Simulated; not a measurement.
# Run report: C₈H, geometry relaxation (part 1 of 2)

The run: geometry relaxation of C₈H (slab, 9 atoms in the cell). Method and program: DFT PBE+D3(BJ), scalar-relativistic, plane waves, PAW, no spin polarisation.

The structure derives from a Materials Project entry. The input holds or restrains some coordinates. It belongs to a series of runs on one base structure; here: H put at a hollow C-C site.

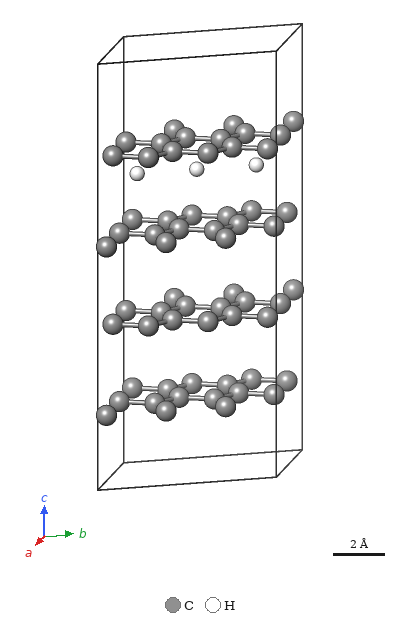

*The structure as given in the input (ball-and-stick view of the 2 × 3 repeat of the cell, with the vacuum cut short, seen slightly off an axis). An atom can appear more than once, as a periodic image.*

Results in brief

```json
{"quantity": "outcome", "value": "converged under the restraints of the input"}
{"quantity": "electrons treated", "value": "33"}
{"quantity": "free energy", "value": "−2022.1507 eV"}
{"quantity": "work function, top face", "value": "3.20 eV"}
{"quantity": "work function, bottom face", "value": "4.19 eV"}
{"quantity": "Fermi energy", "value": "1.738 eV"}
{"quantity": "gap on the k-point mesh", "value": "none (metallic)"}
{"quantity": "final volume", "value": "153.64 Å³"}
{"quantity": "work function (upper face)", "value": "3.20 eV"}
{"quantity": "largest force (length of the vector) at the end, held atoms and coordinates included", "value": "0.096 eV/Å"}
{"quantity": "hardware", "value": "2 threads of Intel Xeon @ 2.50GHz (Skylake/Cascade Lake), 189 GiB of memory available, shared host"}
{"quantity": "wall time", "value": "5.4 min (CPU time 11 min)"}
{"quantity": "peak memory", "value": "0.52 GiB"}
```

Notes

The program warns: the exchange-correlation potential is rough where the density is thin.

Input file
```yaml
crystal:
  lattice:
    - [2.4655379958, 0.0, 0.0]
    - [-1.2327689979, 2.1341461202, 0.0]
    - [0.0, 0.0, 29.1985170553]
  atoms:
    - { symbol: C, position: [0.0833101793, 0.1666203587, 0.2911106747] }
    - { symbol: C, position: [0.4166898206, 0.8333796413, 0.2911106747] }
    - { symbol: C, position: [0.5833101794, 0.1666203587, 0.4075389574] }
    - { symbol: C, position: [0.9166898206, 0.8333796413, 0.4075389574] }
    - { symbol: C, position: [0.0833101793, 0.1666203587, 0.5239644132] }
    - { symbol: C, position: [0.4166898206, 0.8333796413, 0.5239644132] }
    - { symbol: C, position: [0.5833101794, 0.1666203587, 0.640392696] }
    - { symbol: C, position: [0.9166898206, 0.8333796413, 0.640392696] }
    - { symbol: H, position: [0.25, 0.5, 0.6075143139] }
basis:
  ecutwfc: 420
kpoints:
  mp_grid: { grid: [12, 12, 1] }
hamiltonian:
  xc: pbe
  dispersion: d3bj
scf:
  occupations: { method: gaussian, width: 0.1 }
output:
  forces: true
  eigenvalues: true
  write_density: true
  write_potential: true
  elf: true
  volumetric_format: npy
relax:
  adjacent_minimum: "off"
  f_tol: 0.03
  max_steps: 70
  constraints: [{ sites: [0, 1, 2, 3] }]
efield:
  axis: 3
  dipole_correction: true
  ramp_width: 0.04
```

Launched with:
```bash
dft run input.yaml --threads 2 --pin off --max-ram 5120MiB --backend cpu --events-out ev --progress --plain --runs-dir out
```

Output
```
Engine: dft, x86_64-unknown-linux-gnu
Pseudopotentials: kind: paw
Pseudopotential: C, paw, valence charge 4, recommended cutoff 420 eV (normal), C.paw
Pseudopotential: H, paw, valence charge 1, recommended cutoff 420 eV (normal), H.paw
Functional definition: PBE
  parameter kappa = 0.804
  parameter beta = 0.06672455060314922
  exchange = pbe_x(kappa = kappa, mu = beta*pi^2/3)
  correlation = pbe_c(beta = beta)
Crystal: 9 atoms, lattice volume = 153.637 Å³
Basis set: ecut = 420 eV, 2887 PW (Γ), exchange–correlation on 36×36×400 points (8 copies of the dense FFT grid, shifted against one another)
Bands: 26, of which v1, the nominal top of the filled ones, is band 17 counted from 1 (16 counted from 0)
Symmetry: 4 space group operations
Space group: Cmm2 (ITA 35), of the structure as read, at distance tolerance 5.4e-5 Å
k-points: 43 of 144
Non-local potential: C, projectors of the file, l = 0: 2, l = 1: 2, l = 2: 1
Non-local potential: H, projectors of the file, l = 0: 2, l = 1: 1
PAW form: soft (Blöchl's): semilocal exchange-correlation on the pseudo side does not see the compensation charge
PAW one-centre angular grid: C, 110 points (default); XC on 64 Gauss nodes
PAW one-centre angular grid: H, 110 points (default); XC on 64 Gauss nodes
Initial density: superposition of atomic densities (neutral atoms: chi_scale 0, normalization atom), corrected by the library's trained network
Initial wavefunctions: pseudopotential atomic-orbital guess
Functional: x = pbe(κ = 0.804, μ = 0.2195149727645171), c = pbe(β = 0.06672455060314922)
SCF iter   1: F=—  HF=-2020.966564 eV  |F-HF|=—  |Δ(HF+E_count)|=         —  Δρ=1.06e-2  dr2=3.91e-1  ethr=1.77e-3  p=0.065 e·Å  D=7.65e-2 V/Å  ΔV_dip=-2.23 eV  dr2_dipole=4.47e-3  V_vac-E_F(+/−)=2.19/4.42 eV  ⟨swp⟩=7.8  Hψ=6382  notcnv=0  defer=13
efield: sawtooth ramp at fractional position 0.9458 (placed from the atoms, in the widest stretch of the axis that holds none; the zero of the levels goes with the place), width 0.0400; the density the first Hamiltonian is built on has a dipole p = 0.065 e·Å; the dipole correction subtracts the counter field D = 7.65e-2 V/Å, which shifts the + side's vacuum level by -2.23 eV against the − side's; the planar-averaged density in the ramp window peaks in size at 1.4e-5 e/Å³
preconditioner: auto → LDOS  [insulator: Δε(μ)=0.112 eV  Ē_g=15.112 eV  σ=0.100 eV  W_gap=0.51  n_scr=18 (ndim 8)  ℏωp=17.2 eV  f_vac=0.531  D(μ)=0.47/eV (n_scr^D=6)  ε∞_Penn≈2.3  β→1.0]
SCF iter   2: F=—  HF=-2021.075378 eV  |F-HF|=—  |Δ(HF+E_count)|=   1.09e-1  Δρ=1.17e-2  dr2=9.29e-1  ethr=1.18e-3  p=-0.017 e·Å  D=-2.01e-2 V/Å  ΔV_dip=0.59 eV  dr2_dipole=6.30e-2  V_vac-E_F(+/−)=4.77/4.19 eV  ⟨swp⟩=3.7  Hψ=2844  notcnv=0  defer=161  recentre
SCF iter   3: F=—  HF=-2020.868270 eV  |F-HF|=—  |Δ(HF+E_count)|=   2.07e-1  Δρ=1.88e-3  dr2=1.35e-2  ethr=1.18e-3  p=0.037 e·Å  D=4.33e-2 V/Å  ΔV_dip=-1.26 eV  dr2_dipole=9.46e-4  V_vac-E_F(+/−)=3.00/4.27 eV  ⟨swp⟩=3.4  Hψ=2714  notcnv=0  defer=155
SCF iter   4: F=—  HF=-2020.865881 eV  |F-HF|=—  |Δ(HF+E_count)|=   2.39e-3  Δρ=4.44e-4  dr2=8.68e-4  ethr=4.08e-5  p=0.038 e·Å  D=4.51e-2 V/Å  ΔV_dip=-1.32 eV  dr2_dipole=3.71e-5  V_vac-E_F(+/−)=2.91/4.22 eV  ⟨swp⟩=2.1  Hψ=1775  notcnv=0  defer=156
SCF iter   5: F=—  HF=-2020.865671 eV  |F-HF|=—  |Δ(HF+E_count)|=   2.10e-4  Δρ=1.87e-4  dr2=2.65e-4  ethr=2.63e-6  p=0.037 e·Å  D=4.41e-2 V/Å  ΔV_dip=-1.29 eV  dr2_dipole=9.17e-6  V_vac-E_F(+/−)=2.95/4.23 eV  ⟨swp⟩=2.0  Hψ=1593  notcnv=0  defer=156
SCF iter   6: F=—  HF=-2020.865639 eV  |F-HF|=—  |Δ(HF+E_count)|=   3.23e-5  Δρ=7.74e-5  dr2=3.99e-5  ethr=8.04e-7  p=0.037 e·Å  D=4.40e-2 V/Å  ΔV_dip=-1.28 eV  dr2_dipole=5.86e-6  V_vac-E_F(+/−)=2.95/4.24 eV  ⟨swp⟩=2.0  Hψ=1257  notcnv=0  defer=156
SCF iter   7: F=-2020.865636 eV  HF=-2020.865638 eV  |F-HF|=1.82e-6  |Δ(HF+E_count)|=   1.11e-6  Δρ=3.02e-5  dr2=2.94e-6  ethr=6.82e-8  p=0.037 e·Å  D=4.41e-2 V/Å  ΔV_dip=-1.29 eV  dr2_dipole=3.44e-7  V_vac-E_F(+/−)=2.95/4.24 eV  ⟨swp⟩=22.3  Hψ=11320  notcnv=0
SCF 1 converged in 7 iterations: F = -2020.865636 eV  dr2 = 2.94e-6
  greatest PAW one-centre occupation: 0.673 electrons in one spin orbital (limit 2), on the C atom at site 1 (counted from 0), in its partial waves of l = 0
relax step   1: F+E_penalty+E_count = -2020.86563586 eV  Δ(F+E_penalty+E_count) = +0.000e0 eV  max|allowed force component| = 2.294e0 eV/Å  Δτ_max = 0.0000 Å  (7 SCF iters, dr2 threshold 2.25e-5 eV, accepted)
Initial density: handed on by an earlier stage of this run
Initial wavefunctions: those handed on with the density
iter 1 solved again at ethr=1.44e-3 eV; its pass at ethr=3.10e-3 eV (dr2=4.75e-1 eV) is discarded
SCF iter   1: F=—  HF=-2021.253502 eV  |F-HF|=—  |Δ(HF+E_count)|=         —  Δρ=1.07e-2  dr2=4.76e-1  ethr=1.44e-3  p=0.037 e·Å  D=4.41e-2 V/Å  ΔV_dip=-1.29 eV  dr2_dipole=1.28e-1  V_vac-E_F(+/−)=3.24/4.53 eV  ⟨swp⟩=1.1  Hψ=4953  notcnv=0  defer=101
efield: sawtooth ramp at fractional position 0.9458 (handed on by an earlier solve), width 0.0400; the density the first Hamiltonian is built on has a dipole p = 0.037 e·Å; the dipole correction subtracts the counter field D = 4.41e-2 V/Å, which shifts the + side's vacuum level by -1.29 eV against the − side's; the planar-averaged density in the ramp window peaks in size at 1.7e-6 e/Å³
preconditioner: auto → LDOS  [metal: Δε(μ)=0.042 eV  Ē_g=15.126 eV  σ=0.100 eV  W_gap=0.23  n_scr=18 (ndim 8)  ℏωp=17.2 eV  f_vac=0.530  D(μ)=1.28/eV (n_scr^D=10)  β→1.0]
SCF iter   2: F=—  HF=-2021.224119 eV  |F-HF|=—  |Δ(HF+E_count)|=   2.94e-2  Δρ=5.40e-3  dr2=7.40e-2  ethr=1.44e-3  p=0.030 e·Å  D=3.50e-2 V/Å  ΔV_dip=-1.02 eV  dr2_dipole=2.28e-3  V_vac-E_F(+/−)=3.27/4.30 eV  ⟨swp⟩=2.6  Hψ=1663  notcnv=0  defer=101
SCF iter   3: F=—  HF=-2021.200791 eV  |F-HF|=—  |Δ(HF+E_count)|=   2.33e-2  Δρ=1.37e-3  dr2=1.04e-2  ethr=2.24e-4  p=0.028 e·Å  D=3.31e-2 V/Å  ΔV_dip=-0.97 eV  dr2_dipole=3.38e-4  V_vac-E_F(+/−)=3.28/4.25 eV  ⟨swp⟩=2.1  Hψ=2164  notcnv=0  defer=142
SCF iter   4: F=—  HF=-2021.199368 eV  |F-HF|=—  |Δ(HF+E_count)|=   1.42e-3  Δρ=6.52e-4  dr2=2.61e-3  ethr=3.16e-5  p=0.027 e·Å  D=3.20e-2 V/Å  ΔV_dip=-0.94 eV  dr2_dipole=2.54e-4  V_vac-E_F(+/−)=3.28/4.22 eV  ⟨swp⟩=2.0  Hψ=1387  notcnv=0  defer=142
SCF iter   5: F=—  HF=-2021.199059 eV  |F-HF|=—  |Δ(HF+E_count)|=   3.09e-4  Δρ=2.84e-4  dr2=3.67e-4  ethr=7.90e-6  p=0.028 e·Å  D=3.29e-2 V/Å  ΔV_dip=-0.96 eV  dr2_dipole=3.83e-9  V_vac-E_F(+/−)=3.28/4.24 eV  ⟨swp⟩=2.0  Hψ=1284  notcnv=0  defer=141
SCF iter   6: F=-2021.199023 eV  HF=-2021.199024 eV  |F-HF|=1.01e-6  |Δ(HF+E_count)|=   3.47e-5  Δρ=7.70e-5  dr2=1.12e-5  ethr=3.03e-7  p=0.028 e·Å  D=3.29e-2 V/Å  ΔV_dip=-0.96 eV  dr2_dipole=2.36e-7  V_vac-E_F(+/−)=3.27/4.23 eV  ⟨swp⟩=20.9  Hψ=12144  notcnv=0
SCF 2 converged in 6 iterations: F = -2021.199023 eV  dr2 = 1.12e-5
relax step   2: F+E_penalty+E_count = -2021.19902327 eV  Δ(F+E_penalty+E_count) = -3.334e-1 eV  max|allowed force component| = 9.824e-1 eV/Å  Δτ_max = 0.1939 Å  (6 SCF iters, dr2 threshold 1.00e-4 eV, accepted)
[... from here on the SCF iterations and repeated set-up lines of each step are left out, up to the last step ...]
SCF 3 converged in 7 iterations: F = -2021.387749 eV  dr2 = 3.88e-6
relax step   3: F+E_penalty+E_count = -2021.38774852 eV  Δ(F+E_penalty+E_count) = -1.887e-1 eV  max|allowed force component| = 9.586e-1 eV/Å  Δτ_max = 0.1940 Å  (7 SCF iters, dr2 threshold 6.03e-5 eV, accepted)
SCF 4 converged in 5 iterations: F = -2021.616126 eV  dr2 = 1.93e-5
relax step   4: F+E_penalty+E_count = -2021.61612572 eV  Δ(F+E_penalty+E_count) = -2.284e-1 eV  max|allowed force component| = 1.081e0 eV/Å  Δτ_max = 0.1946 Å  (5 SCF iters, dr2 threshold 1.00e-4 eV, accepted)
SCF 5 converged in 6 iterations: F = -2021.839708 eV  dr2 = 8.15e-6
relax step   5: F+E_penalty+E_count = -2021.83970771 eV  Δ(F+E_penalty+E_count) = -2.236e-1 eV  max|allowed force component| = 9.331e-1 eV/Å  Δτ_max = 0.1970 Å  (6 SCF iters, dr2 threshold 1.00e-4 eV, accepted)
SCF 6 converged in 6 iterations: F = -2022.002640 eV  dr2 = 2.91e-5
relax step   6: F+E_penalty+E_count = -2022.00264035 eV  Δ(F+E_penalty+E_count) = -1.629e-1 eV  max|allowed force component| = 7.621e-1 eV/Å  Δτ_max = 0.1945 Å  (6 SCF iters, dr2 threshold 1.00e-4 eV, accepted)
SCF 7 converged in 5 iterations: F = -2022.060097 eV  dr2 = 2.23e-5
relax step   7: F+E_penalty+E_count = -2022.06009748 eV  Δ(F+E_penalty+E_count) = -5.746e-2 eV  max|allowed force component| = 1.655e0 eV/Å  Δτ_max = 0.1949 Å  (5 SCF iters, dr2 threshold 1.00e-4 eV, accepted)
SCF 8 converged in 6 iterations: F = -2022.114280 eV  dr2 = 9.42e-6
relax step   8: F+E_penalty+E_count = -2022.11427991 eV  Δ(F+E_penalty+E_count) = -5.418e-2 eV  max|allowed force component| = 4.345e-1 eV/Å  Δτ_max = 0.1929 Å  (6 SCF iters, dr2 threshold 1.00e-4 eV, accepted)
SCF 9 converged in 6 iterations: F = -2022.141829 eV  dr2 = 3.00e-6
relax step   9: F+E_penalty+E_count = -2022.14182892 eV  Δ(F+E_penalty+E_count) = -2.755e-2 eV  max|allowed force component| = 1.247e-1 eV/Å  Δτ_max = 0.1949 Å  (6 SCF iters, dr2 threshold 1.30e-5 eV, accepted)
SCF 10 converged in 11 iterations: F = -2022.145778 eV  dr2 = 9.57e-13
relax step  10: F+E_penalty+E_count = -2022.14577849 eV  Δ(F+E_penalty+E_count) = -3.950e-3 eV  max|allowed force component| = 6.100e-2 eV/Å  Δτ_max = 0.0983 Å  (11 SCF iters, dr2 threshold 1.07e-6 eV, accepted)
SCF 11 converged in 10 iterations: F = -2022.150010 eV  dr2 = 1.45e-10
relax step  11: F+E_penalty+E_count = -2022.15001039 eV  Δ(F+E_penalty+E_count) = -4.232e-3 eV  max|allowed force component| = 1.131e-1 eV/Å  Δτ_max = 0.1952 Å  (10 SCF iters, accepted)
SCF 12 converged in 7 iterations: F = -2022.150490 eV  dr2 = 6.37e-9
relax step  12: F+E_penalty+E_count = -2022.15049032 eV  Δ(F+E_penalty+E_count) = -4.799e-4 eV  max|allowed force component| = 4.630e-2 eV/Å  Δτ_max = 0.0357 Å  (7 SCF iters, dr2 threshold 3.06e-6 eV, accepted)
SCF 13 converged in 8 iterations: F = -2022.150642 eV  dr2 = 9.02e-11
relax step  13: F+E_penalty+E_count = -2022.15064152 eV  Δ(F+E_penalty+E_count) = -1.512e-4 eV  max|allowed force component| = 4.823e-2 eV/Å  Δτ_max = 0.0167 Å  (8 SCF iters, accepted)
SCF iter   1: F=—  HF=-2022.150806 eV  |F-HF|=—  |Δ(HF+E_count)|=         —  Δρ=5.06e-4  dr2=3.46e-4  ethr=1.64e-5  p=0.029 e·Å  D=3.38e-2 V/Å  ΔV_dip=-0.99 eV  dr2_dipole=2.16e-5  V_vac-E_F(+/−)=3.20/4.19 eV  ⟨swp⟩=2.0  Hψ=2676  notcnv=0  defer=34
efield: sawtooth ramp at fractional position 0.9458 (handed on by an earlier solve), width 0.0400; the density the first Hamiltonian is built on has a dipole p = 0.029 e·Å; the dipole correction subtracts the counter field D = 3.38e-2 V/Å, which shifts the + side's vacuum level by -0.99 eV against the − side's; the planar-averaged density in the ramp window peaks in size at 1.7e-6 e/Å³
preconditioner: auto → LDOS  [metal: Δε(μ)=0.053 eV  Ē_g=15.565 eV  σ=0.100 eV  W_gap=0.28  n_scr=18 (ndim 8)  ℏωp=17.2 eV  f_vac=0.537  D(μ)=1.16/eV (n_scr^D=10)  β→1.0]
SCF iter   2: F=—  HF=-2022.150733 eV  |F-HF|=—  |Δ(HF+E_count)|=   7.33e-5  Δρ=2.36e-4  dr2=1.70e-4  ethr=1.05e-6  p=0.028 e·Å  D=3.36e-2 V/Å  ΔV_dip=-0.98 eV  dr2_dipole=1.51e-5  V_vac-E_F(+/−)=3.21/4.19 eV  ⟨swp⟩=2.0  Hψ=2091  notcnv=0  defer=85
SCF iter   3: F=—  HF=-2022.150705 eV  |F-HF|=—  |Δ(HF+E_count)|=   2.79e-5  Δρ=2.78e-5  dr2=1.23e-6  ethr=5.14e-7  p=0.029 e·Å  D=3.37e-2 V/Å  ΔV_dip=-0.99 eV  dr2_dipole=8.15e-8  V_vac-E_F(+/−)=3.20/4.19 eV  ⟨swp⟩=2.0  Hψ=1391  notcnv=0  defer=85
SCF iter   4: F=—  HF=-2022.150675 eV  |F-HF|=—  |Δ(HF+E_count)|=   2.95e-5  Δρ=1.10e-5  dr2=6.02e-7  ethr=3.03e-10  p=0.029 e·Å  D=3.38e-2 V/Å  ΔV_dip=-0.99 eV  dr2_dipole=1.74e-8  V_vac-E_F(+/−)=3.20/4.19 eV  ⟨swp⟩=17.0  Hψ=10181  notcnv=0
iter 5 did not close the SCF: its close was put off until two iterations running show no level that it waits for move by more than its bar (scf_convergence_deferred on its scf_iter line)
SCF iter   5: F=-2022.150675 eV  HF=-2022.150675 eV  |F-HF|=5.60e-8  |Δ(HF+E_count)|=   5.20e-8  Δρ=2.95e-6  dr2=1.72e-8  ethr=3.03e-10  p=0.029 e·Å  D=3.38e-2 V/Å  ΔV_dip=-0.99 eV  dr2_dipole=1.79e-9  V_vac-E_F(+/−)=3.20/4.19 eV  ⟨swp⟩=10.9  Hψ=8330  notcnv=0
SCF iter   6: F=-2022.150675 eV  HF=-2022.150675 eV  |F-HF|=3.00e-8  |Δ(HF+E_count)|=   3.36e-8  Δρ=1.34e-6  dr2=5.47e-9  ethr=5.20e-11  p=0.029 e·Å  D=3.38e-2 V/Å  ΔV_dip=-0.99 eV  dr2_dipole=5.81e-13  V_vac-E_F(+/−)=3.20/4.19 eV  ⟨swp⟩=9.5  Hψ=7506  notcnv=0
SCF 14 converged in 6 iterations: F = -2022.150675 eV  dr2 = 5.47e-9
relax step  14: F+E_penalty+E_count = -2022.15067545 eV  Δ(F+E_penalty+E_count) = -3.394e-5 eV  max|allowed force component| = 5.287e-4 eV/Å  Δτ_max = 0.0036 Å  (6 SCF iters, accepted)
```

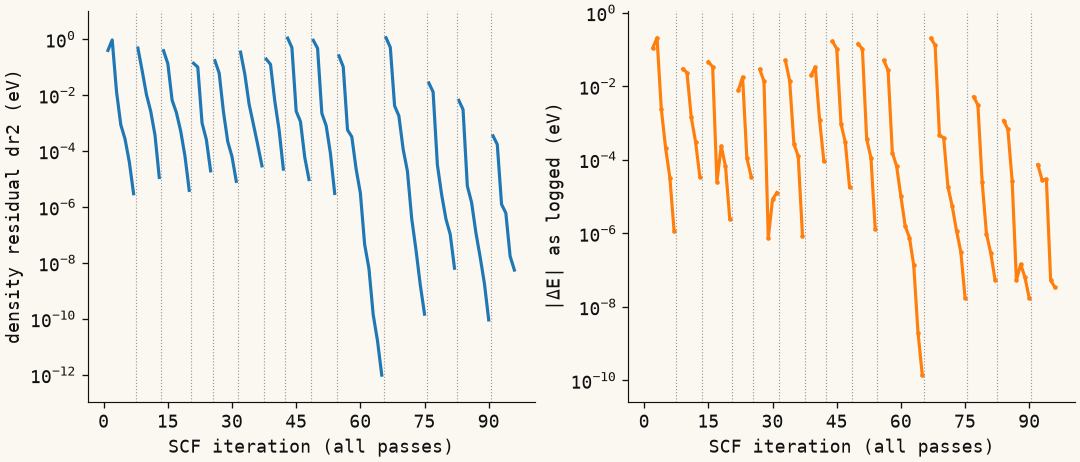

*Convergence of the self-consistent field: density residual dr2 and size of the energy change against the SCF iteration. The dotted lines part the SCF passes of the relaxation: geometry steps, rejected trials and re-solves on a re-selected basis.*

The 14 passes take 5 to 11 iterations each, 96 in all.

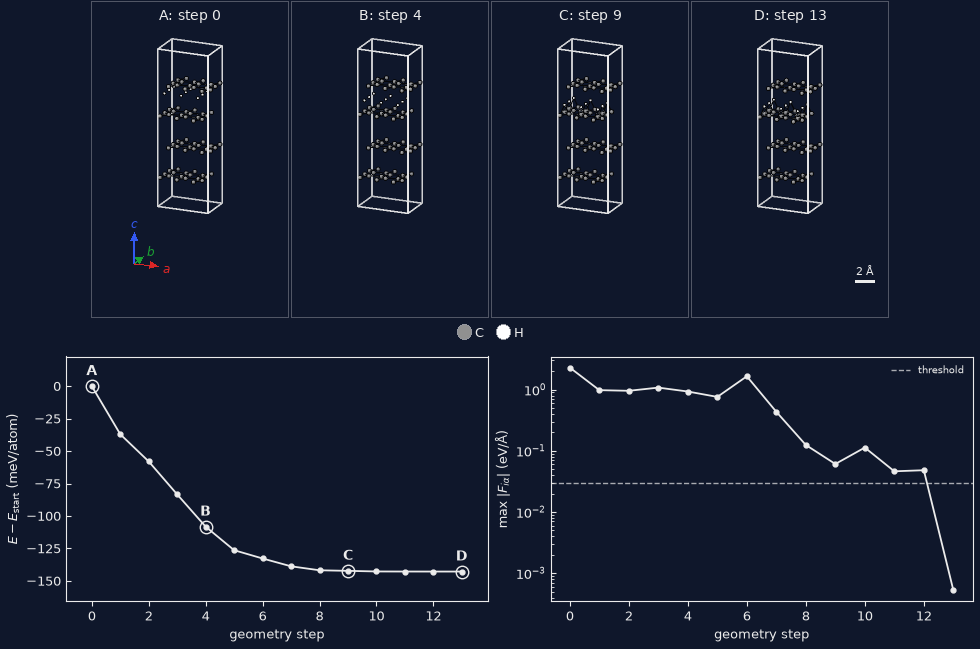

*Frames of the restrained relaxation (ball-and-stick view of the 3 × 3 repeat of the cell, with the vacuum cut short, seen slightly off an axis) above the curves, on which the letters mark them (the first geometry is step 0 here and step 1 in the log).*

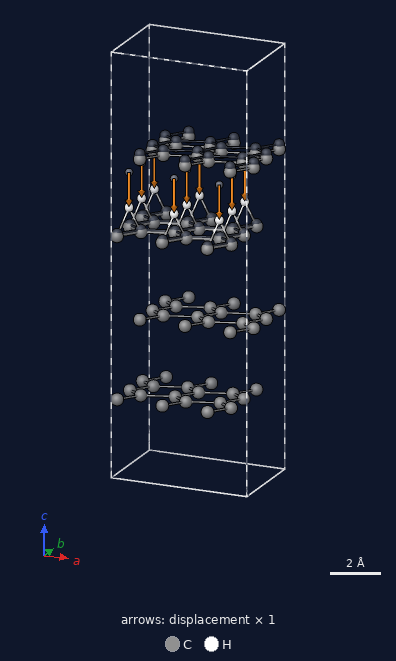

*Start (faint) and end (solid) with the displacements as orange arrows, at true length (ball-and-stick view of the 3 × 3 repeat of the cell, with the vacuum cut short, seen slightly off an axis).*

The atom that moves furthest is H9 (1.45 Å). Largest moves by element: H 1.45 Å, C 0.21 Å. The cell doesn't change. Distances before and after: C5–H9 2.541 → 1.315 Å, C5–C6 1.423 → 1.453 Å. Among the angles that change: C6–C5–C6 120.0° → 122.1°. The energy falls by 143 meV per atom in 13 geometry steps. The largest force component left free by the constraints goes from 2.3 to 0.00053 eV/Å. (Atoms are counted from 1 in the order of the input.)
